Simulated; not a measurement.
```
W S
1.0
     1.57289   -2.72432    0.00000
     0.00000    0.00000   16.95342
   -18.87466  -10.89729    0.00000
W S
8 16
Direct
  0.50000 0.50000 0.08333
  0.50000 0.00000 0.58333
  0.00000 0.50000 0.45833
  0.00000 0.00000 0.95833
  0.50000 0.50000 0.33333
  0.50000 0.00000 0.83333
  0.00000 0.50000 0.20833
  0.00000 0.00000 0.70833
  0.00000 0.90758 0.54167
  0.00000 0.40758 0.04167
  0.50000 0.90758 0.91667
  0.50000 0.40758 0.41667
  0.00000 0.90758 0.79167
  0.00000 0.40758 0.29167
  0.50000 0.90758 0.66667
  0.50000 0.40758 0.16667
  0.00000 0.59242 0.04167
  0.00000 0.09242 0.54167
  0.50000 0.59242 0.41667
  0.50000 0.09242 0.91667
  0.00000 0.59242 0.29167
  0.00000 0.09242 0.79167
  0.50000 0.59242 0.16667
  0.50000 0.09242 0.66667
```

Space group Amm2; a cell that goes back to a database of computed crystals (as listed there, or changed since), not necessarily the ambient phase; not relaxed (largest force 1.9 eV/Å).

Method: DFT PBEsol, scalar-relativistic, plane waves, PAW.

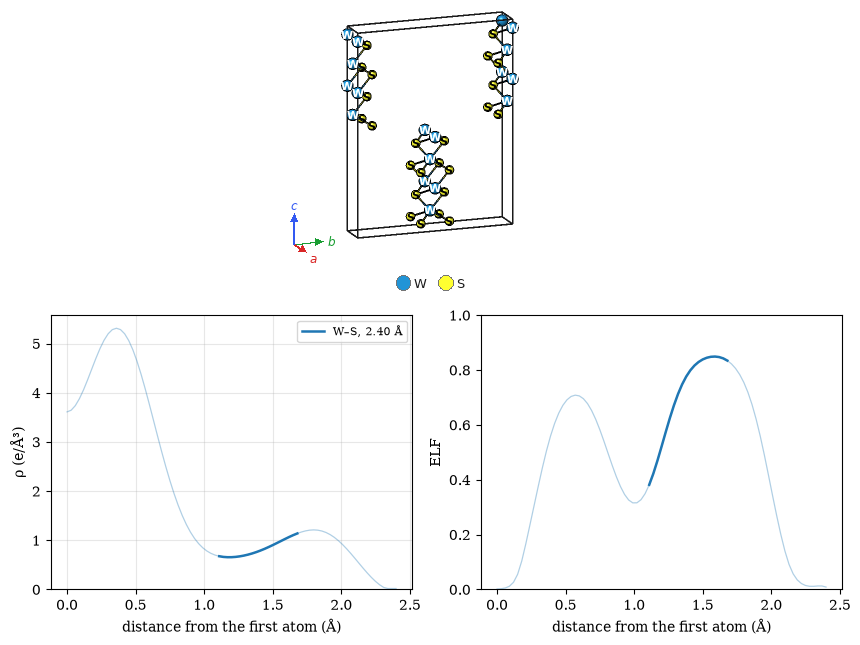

WS₂. Valence pseudo-density and ELF along straight lines between neighbouring atoms. Thin, pale parts lie inside the atomic spheres. The structure is drawn too.

Core electrons are frozen (PAW), and the valence fields are smoothed inside the atomic spheres.

### What can be read from the curves?

W–S (2.40 Å): the density is about 0.66 e/Å³ at the midpoint; the ELF peaks at about 0.85 in the valence shell of S, 0.8 Å from its nucleus, and is about 0.50 at the midpoint.

Timing: a run of the PBEsol single point behind this (12 atoms in its input) took 31 s of wall time on 2 threads of Intel Xeon 6975P-C (Granite Rapids), with a peak memory of 1.1 GiB. Launch command: `dft run input.yaml --threads 2 --pin off --max-ram 5120MiB --backend cpu --events-out ev --progress --plain --runs-dir out`. The host was shared, so the time is rough. The program was a development build.
